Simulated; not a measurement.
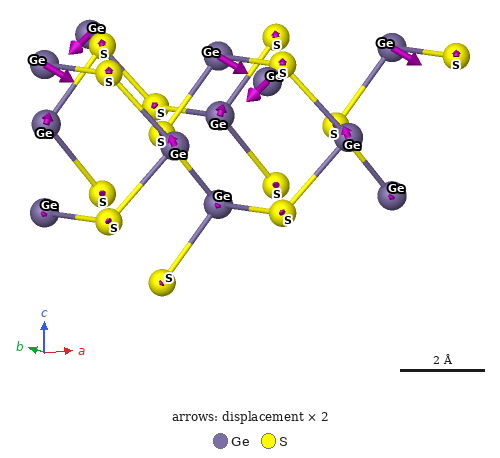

This is a relaxation of a slab of composition GeS (cut from the Pnma phase). The starting structure is drawn; purple arrows show the displacements, magnified 2 times.

The picture is a ball-and-stick view of the atoms within 5.8 Å of the atom that moves most (axes of the 2 × 1 repeat of the cell, outlined in the plane, without the vacuum (origin shifted)), seen slightly off an axis.

Case: (0 1 0) slab, atoms relaxed. The slab is the (0 1 0) face of GeS.

Level of theory: DFT r2SCAN, scalar-relativistic, plane waves, PAW.

The input:
```yaml
crystal:
  lattice:
    - [4.5471733326, 0.0, 0.0]
    - [0.0, 10.8318789102, 0.0]
    - [0.0, 0.0, 27.5639802737]
  atoms:
    - { symbol: Ge, position: [0.1357285455, 0.1281668055, 0.2720942304] }
    - { symbol: Ge, position: [0.3642714545, 0.6281668055, 0.2720942304] }
    - { symbol: S, position: [0.5131984532, 0.844567574, 0.2720942304] }
    - { symbol: S, position: [0.9868015468, 0.344567574, 0.2720942304] }
    - { symbol: Ge, position: [0.8642714545, 0.8718331945, 0.3372101646] }
    - { symbol: Ge, position: [0.6357285455, 0.3718331945, 0.3372101646] }
    - { symbol: S, position: [0.4868015468, 0.155432426, 0.3372101646] }
    - { symbol: S, position: [0.0131984532, 0.655432426, 0.3372101646] }
    - { symbol: Ge, position: [0.1357285455, 0.1281668055, 0.4023260988] }
    - { symbol: Ge, position: [0.3642714545, 0.6281668055, 0.4023260988] }
    - { symbol: S, position: [0.5131984532, 0.844567574, 0.4023260988] }
    - { symbol: S, position: [0.9868015468, 0.344567574, 0.4023260988] }
    - { symbol: Ge, position: [0.8642714545, 0.8718331945, 0.4674420329] }
    - { symbol: Ge, position: [0.6357285455, 0.3718331945, 0.4674420329] }
    - { symbol: S, position: [0.4868015468, 0.155432426, 0.4674420329] }
    - { symbol: S, position: [0.0131984532, 0.655432426, 0.4674420329] }
    - { symbol: Ge, position: [0.1357285455, 0.1281668055, 0.5325579671] }
    - { symbol: Ge, position: [0.3642714545, 0.6281668055, 0.5325579671] }
    - { symbol: S, position: [0.5131984532, 0.844567574, 0.5325579671] }
    - { symbol: S, position: [0.9868015468, 0.344567574, 0.5325579671] }
    - { symbol: Ge, position: [0.8642714545, 0.8718331945, 0.5976739012] }
    - { symbol: Ge, position: [0.6357285455, 0.3718331945, 0.5976739012] }
    - { symbol: S, position: [0.4868015468, 0.155432426, 0.5976739012] }
    - { symbol: S, position: [0.0131984532, 0.655432426, 0.5976739012] }
    - { symbol: Ge, position: [0.1357285455, 0.1281668055, 0.6627898354] }
    - { symbol: Ge, position: [0.3642714545, 0.6281668055, 0.6627898354] }
    - { symbol: S, position: [0.5131984532, 0.844567574, 0.6627898354] }
    - { symbol: S, position: [0.9868015468, 0.344567574, 0.6627898354] }
    - { symbol: Ge, position: [0.8642714545, 0.8718331945, 0.7279057696] }
    - { symbol: Ge, position: [0.6357285455, 0.3718331945, 0.7279057696] }
    - { symbol: S, position: [0.4868015468, 0.155432426, 0.7279057696] }
    - { symbol: S, position: [0.0131984532, 0.655432426, 0.7279057696] }
basis:
  ecutwfc: 500
kpoints:
  mp_grid: { grid: [6, 3, 1] }
hamiltonian:
  xc: r2scan
scf:
  occupations: { method: gaussian, width: 0.05 }
output:
  forces: true
  eigenvalues: true
  write_density: true
  write_potential: true
  elf: true
  volumetric_format: npy
relax:
  adjacent_minimum: "off"
  f_tol: 0.02
  max_steps: 60
efield:
  axis: 3
  dipole_correction: true
  ramp_width: 0.04
```

Run as
```bash
dft run input.yaml --threads 4 --pin off --max-ram 10240MiB --backend cpu --events-out ev --progress --plain --runs-dir out
```

> Atoms of which element are displaced furthest, and by how much?

Germanium: up to 0.42 Å, against 0.09 Å for sulfur.

> Describe the change and its energy.

The energy falls by 1.092 eV per cell of the calculation in 7 accepted moves (8 points after the start). The largest force component goes from 1.3 to 0.0065 eV/Å. The line search rejected the trial step at point 6 of the run, counted from 0. The largest moves relative to the structure's centre, 0.42 Å, are those of Ge1, Ge2, Ge29 and Ge30. Ge29 goes at 59° to the normal (−c side). Largest moves by element: Ge 0.42 Å, S 0.09 Å. The lattice vectors keep their values. Near-neighbour distances that change, for instance: Ge29–S32 2.440 → 2.237 Å, Ge25–S31 2.420 → 2.336 Å, S23–Ge25 2.420 → 2.476 Å, Ge21–S27 2.420 → 2.459 Å. Bond angles that change, for instance: Ge26–S32–Ge29 107.5° → 97.0°, Ge21–S27–Ge29 95.7° → 89.2°, S27–Ge29–S32 93.8° → 99.0°.

Time and hardware: the r2SCAN relaxation behind this (32 atoms in its input) took 8.9 min (wall time) on 4 threads of AMD EPYC 9R45 (Zen 5), with a peak memory of 8.3 GiB. The host was shared with other jobs. The program was a development build.
